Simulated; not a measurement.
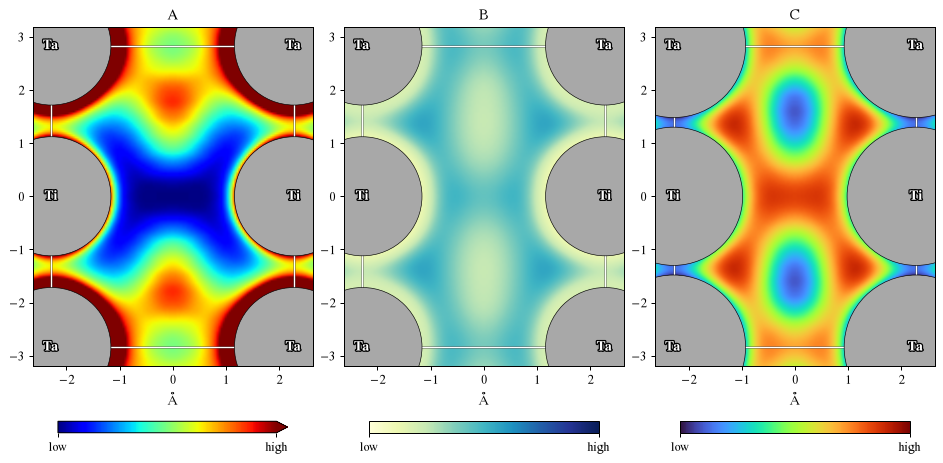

TaTi: 3 fields on the (101) plane of the conventional cell, with unlabelled colour scales. Grey discs cover the atomic cores.

Space group Cmmm; a structure from a database of computed crystals, not necessarily the ambient phase; computed pressure about −6 GPa in this cell.

The calculation used Kohn-Sham DFT of a periodic cell, LDA, built-in PAW.

The panels show electron localisation function, electrostatic potential energy of an electron and valence pseudo-density in some order. Assign them.

Panel A: valence pseudo-density. Panel B: electron localisation function. Panel C: electrostatic potential energy of an electron (low next to the atoms, rising into the space between them). From the grid: Ta–Ti (2.84 Å): ρ is about 0.25 e/Å³ halfway; the ELF is about 0.25 at the midpoint: no localised pair shows between them.

Run time: the LDA single point behind this (2 atoms in its input) took 4.1 s of wall time on 2 threads of Arm Neoverse N1, with a peak memory of 0.36 GiB. The host was shared with other jobs. The program was a development build.
